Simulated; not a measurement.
**Run report: WC, geometry relaxation (part 2 of 2)**

The same run, continued: WC (P-6m2, 2 atoms in the cell); DFT PBE, spin-orbit coupling, plane waves, PAW; cutoff 420 eV, 14×14×12 k-mesh, Gaussian smearing of 0.05 eV. The structure derives from an entry of the Crystallography Open Database. It belongs to a series of runs on one base structure; here: volume × 1.040.

Geometry of the input (Å; fractional positions):
```
2.9610  0.0000  0.0000
-1.4805  2.5643  0.0000
0.0000  0.0000  2.8809
W  0.0000  0.0000  0.0000
C  0.6667  0.3333  0.5000
```

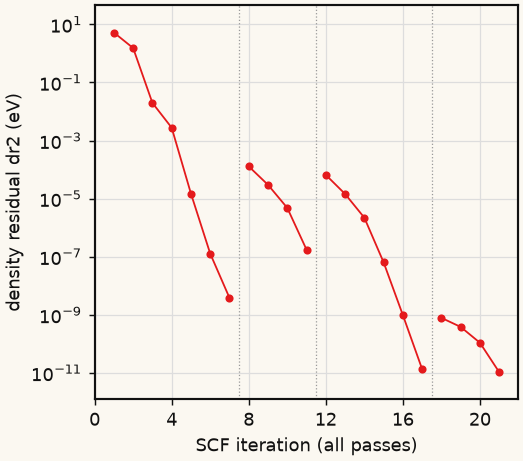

Convergence of the self-consistent field: density residual dr2 against the SCF iteration. The dotted lines part the SCF passes of the relaxation: geometry steps, rejected trials and re-solves on a re-selected basis. The passes take 7, 4, 6 and 4 iterations.

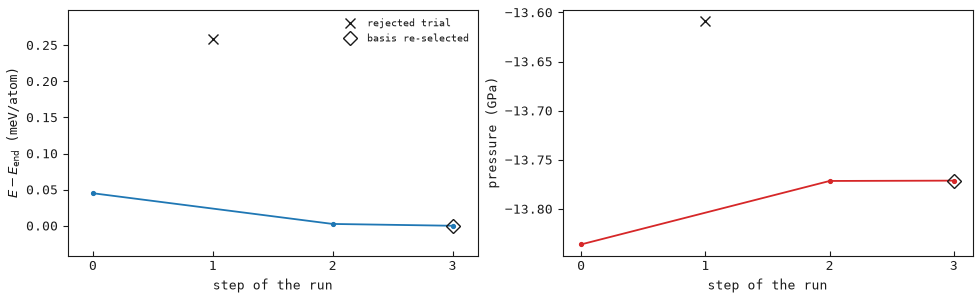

Progress of the relaxation, step by step (the first geometry is step 0 here and step 1 in the log). After 2 geometry steps the energy has fallen by next to nothing (0.0 meV per atom). All forces vanish by symmetry, so only the cell relaxes. Pressure: −13.84 GPa at the start and −13.77 GPa at the end. The line search rejected the trial step at point 1 (counted from 0) and went back. The atoms keep their places relative to the cell (all moves are under 0.005 Å). The space group stays P-6m2 (No. 187). A last SCF at the same geometry on a re-selected plane-wave basis shifts the energy by next to nothing (0.0 meV per atom).

```
basis re-selected at this cell: Δ(F+E_penalty+E_count) = -5.224e-6 eV, ΔP = +0.000 GPa vs the last step (what re-selecting the basis moved, of the pressure what is left beyond the Pulay correction that the steps carried, after the strain that the cell walked since its last selection, with what the two solves' SCF thresholds leave and, on support functions, any second-order correction that the steps lacked; it is no measure of the basis error at this ecutwfc). This SCF's stress stands 8.46e-3 GPa from its target on what of the cell is left free (relax.cell.stress_tol is 1.00e-1 GPa) and its largest allowed force component is 2.59e-16 eV/Å (relax.f_tol is 1.00e-2 eV/Å): within both
SCF converged after 4 iterations
Magnetization: |M| = 0.0000 μB,  M = (+0.0000, +0.0000, +0.0000) μB
Absolute magnetization: 0.0000 μB (∫|m|)
  site 0: m = (+0.0000, +0.0000, +0.0000) μB, |m| = 0.0000 μB  (R = 0.92 Å)
  site 1: m = (+0.0000, +0.0000, +0.0000) μB, |m| = 0.0000 μB  (R = 0.92 Å)
Free energy (F): -10660.643412 eV
Harris-Foulkes:  -10660.643412 eV  (|F-HF|=7.28e-12)
Internal energy: -10660.643044 eV  (E = F + TS)
E sigma→0 (E₀):  -10660.643228 eV
Entropy (-TS):   -0.000369 eV (-0.184 meV/atom)
Fermi energy:    19.368679 eV
--- Per-component energies (eV) ---
  E_band       = -82.088813
  E_kinetic    = 537.404082
  E_local      = -702.330518  (includes V_loc(G=0)·N_el)
  E_nonlocal   = 20.214954
  E_hartree    = 245.219391
  E_xc         = -314.881174
  E_vxc        = -298.527227  (∫ρ·V_xc dr)
  E_paw        = -8681.411144  (= ΣΔE_a)
  E_vpaw       = -129.288858  (= ΣTr[D̂ρ^β])
  E_aug_tail   = -0.000046  (compensation charges beyond the density's cutoff)
  E_ewald      = -1764.858588
  E_smearing   = -0.000369  (= −TS)
  E_closure    = 0.000000  (closes the sum)
  Σ components = -10660.643412   (vs F -10660.643412, Δ=0.00e0)
--- Forces (eV/Å), atoms counted from 1 ---
  atom   1  W      0.00000000    -0.00000000     0.00000000
  atom   2  C      0.00000000    -0.00000000     0.00000000
  max |Σ_I F_I| component: 6.66e-16 eV/Å
--- Stress (GPa, compression-positive) ---
      -13.766983       0.000000      -0.000000
        0.000000     -13.766983       0.000000
       -0.000000       0.000000     -13.779668
  P = ⅓ Tr σ = -13.7712 GPa (-137.712 kbar)
--- Band table (eV; the first three rows and the last of 168) ---
  k-point 0: bands = ["-54.5152", "-54.5152", "-25.7759", "-25.7759", "-15.8966", "-15.8966", "-15.8353", "-15.8353", "5.3291", "5.3291", "15.3483", "15.3483", "16.0583", "16.0583", "16.3655", "16.3655", "19.4634", "19.4634", "22.2043", "22.2043", "22.5906", "22.5906", "24.6643", "24.6643", "24.8030", "24.8030"]
  k-point 1: bands = ["-54.5129", "-54.5129", "-25.7828", "-25.7828", "-15.9326", "-15.9326", "-15.8304", "-15.8304", "5.4878", "5.4878", "15.2493", "15.2493", "16.1034", "16.1624", "16.4368", "16.4368", "19.4338", "19.4338", "21.7339", "21.7339", "21.8332", "22.2214", "24.7844", "25.0723", "25.0723", "25.1926"]
  k-point 2: bands = ["-54.5068", "-54.5068", "-25.8019", "-25.8019", "-16.0291", "-16.0291", "-15.8172", "-15.8172", "5.9456", "5.9456", "14.8258", "14.8258", "16.2845", "16.4118", "16.6375", "16.6375", "19.5826", "19.5826", "20.7516", "20.8579", "20.8579", "21.2357", "25.0302", "25.3124", "25.3124", "25.5036"]
  k-point 167: bands = ["-54.4321", "-54.4321", "-26.0238", "-26.0124", "-16.4616", "-16.4476", "-16.3233", "-16.2734", "8.6804", "8.7232", "12.6107", "12.7037", "13.8900", "14.2877", "17.5177", "17.7128", "18.6865", "18.8912", "23.4286", "23.5196", "25.1473", "25.3755", "25.9460", "26.5261", "27.9892", "28.0734"]
--- Relaxed structure (3 steps of the walk, 2 accepted, 1 SCFs on fresh bases) ---
  F+E_penalty+E_count = -10660.64341241 eV   max|allowed force component| = 2.591e-16 eV/Å   (the final SCF, on the basis selected at the relaxed cell)
  cell:  # Å, volume = 21.8747 Å³
    - [2.9626640618698143, 2.8883713810612633e-11, 0.0]
    - [-1.4813320309599212, 2.565742340444009, 0.0]
    - [0.0, 0.0, 2.877708607247503]
  atoms:
    - { symbol: W, position: [-3.700743415524894e-17, 0.0, 0.0] }
    - { symbol: C, position: [0.6666666666666666, 0.3333333333333333, 0.5] }
--- Löwdin populations: 2 sites ---
  site symbol       q [e]
     0      W     13.1671
     1      C      4.7420
  spilling = 0.005049 (of n_electrons = 18.000000)
```

File populations.tsv:
```
# site	symbol	l	j	q
# orbitals = lowdin
# n_electrons = 18.000000
# spilling = 0.005049
0	W	0_5S	0.5	1.956725
0	W	0_6S	0.5	0.551168
0	W	1_5P	0.5	1.996951
0	W	1_5P	1.5	3.990381
0	W	2_5D	1.5	2.016993
0	W	2_5D	2.5	2.654900
1	C	0_2S	0.5	1.306616
1	C	1_2P	0.5	1.163212
1	C	1_2P	1.5	2.272163
```

Trajectory as extended XYZ (Å, eV, eV/Å), 4 frames, from step=1 to step=4:
```
2
Lattice="2.9610 0.0000 0.0000 -1.4805 2.5643 0.0000 0.0000 0.0000 2.8809" Properties=species:S:1:pos:R:3:forces:R:3 step=1 energy=-10660.64332 pressure_GPa=-13.84
W     0.0000    0.0000    0.0000    0.0000   0.0000   0.0000
C     1.4805    0.8548    1.4405    0.0000   0.0000   0.0000
2
Lattice="2.9667 0.0000 0.0000 -1.4834 2.5692 0.0000 0.0000 0.0000 2.8699" Properties=species:S:1:pos:R:3:forces:R:3 step=2 energy=-10660.64290 pressure_GPa=-13.61 accepted=F
W     0.0000    0.0000    0.0000    0.0000   0.0000   0.0000
C     1.4834    0.8564    1.4349    0.0000   0.0000   0.0000
2
Lattice="2.9627 0.0000 0.0000 -1.4813 2.5657 0.0000 0.0000 0.0000 2.8777" Properties=species:S:1:pos:R:3:forces:R:3 step=3 energy=-10660.64341 pressure_GPa=-13.77
W     0.0000    0.0000    0.0000    0.0000   0.0000   0.0000
C     1.4813    0.8552    1.4389    0.0000   0.0000   0.0000
2
Lattice="2.9627 0.0000 0.0000 -1.4813 2.5657 0.0000 0.0000 0.0000 2.8777" Properties=species:S:1:pos:R:3:forces:R:3 step=4 energy=-10660.64341 pressure_GPa=-13.77
W     0.0000    0.0000    0.0000    0.0000   0.0000   0.0000
C     1.4813    0.8552    1.4389    0.0000   0.0000   0.0000
```

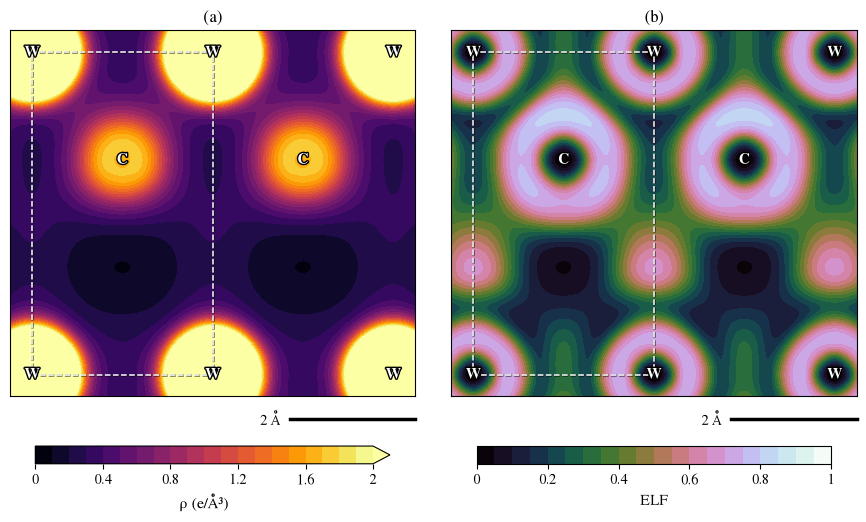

(a) valence electron density; (b) ELF on the (110) plane of the conventional cell. Atoms in the plane: W and C. W–C (2.24 Å): ρ at the midpoint is about 0.62 e/Å³; the ELF is about 0.30 at the midpoint. W–W (2.88 Å): the density is about 0.35 e/Å³ at the midpoint; the ELF is about 0.30 at the midpoint; no shared electron pair. Away from the nuclei the density in this plane falls to 0.1 e/Å³ at its lowest. The strong features right at W lie inside the PAW spheres (semicore, d or f shells) and say nothing about bonding. The fields are those of the smooth PAW valence density.

Summary:

| quantity | value |
| --- | --- |
| outcome | converged |
| space group (tolerance 0.01 Å) | P-6m2 (187) |
| electrons treated | 18 |
| free energy | −10660.6434 eV |
| Fermi energy | 19.369 eV |
| gap on the k-point mesh | none (metallic) |
| net moment of the cell | 0.00 μB |
| integrated absolute moment | 0.00 μB |
| pressure | −13.77 GPa |
| final volume | 21.87 Å³ |
| largest force (length of the vector) at the end | under 0.001 eV/Å |
| final cell | a = 2.963 Å, b = 2.963 Å, c = 2.878 Å, α = 90.00°, β = 90.00°, γ = 120.00° |
| hardware | 4 threads of Arm Neoverse V1, 24 GiB of memory available, shared host |
| wall time | 28 s (CPU time 1.8 min) |
| peak memory | 0.55 GiB |

Remarks:

The cell is under a tension of 13.8 GPa at this level, so it is not at its volume of zero pressure.
